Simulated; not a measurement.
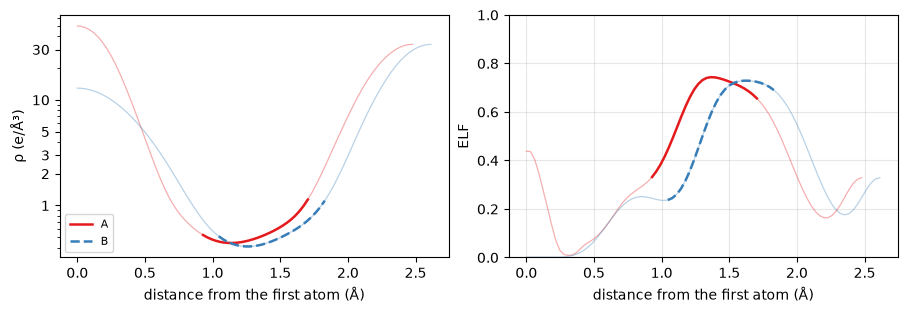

In$_{3}$Ga$_{2}$As$_{4}$ (slab). Valence pseudo-density and ELF along straight lines between neighbouring atoms. Thin, pale parts lie inside the atomic spheres.

Not relaxed (largest force component 0.6 eV/Å); computed without spin polarisation.

The calculation used an electronic-structure code, DFT PBEsol, scalar-relativistic, plane waves, PAW.

In a PAW calculation such maps are meaningful between the atoms, not at the nuclei.

> Which curve belongs to which contact (Ga–As and In–As)? The first atom named is at distance zero.

Curve A: Ga–As (2.48 Å): ρ at the midpoint is about 0.46 e/Å³; the ELF peaks at about 0.75 between the atoms. Curve B: In–As (2.61 Å): the density is about 0.41 e/Å³ at the midpoint; the ELF is about 0.50 at the midpoint.

Time and hardware: the PBEsol single point behind this (9 atoms in its input) took 61 s (wall time) on one thread of Intel Xeon 6975P-C (Granite Rapids), with a peak memory of 1 GiB. The host was shared, so the time is rough. The program was a development build.
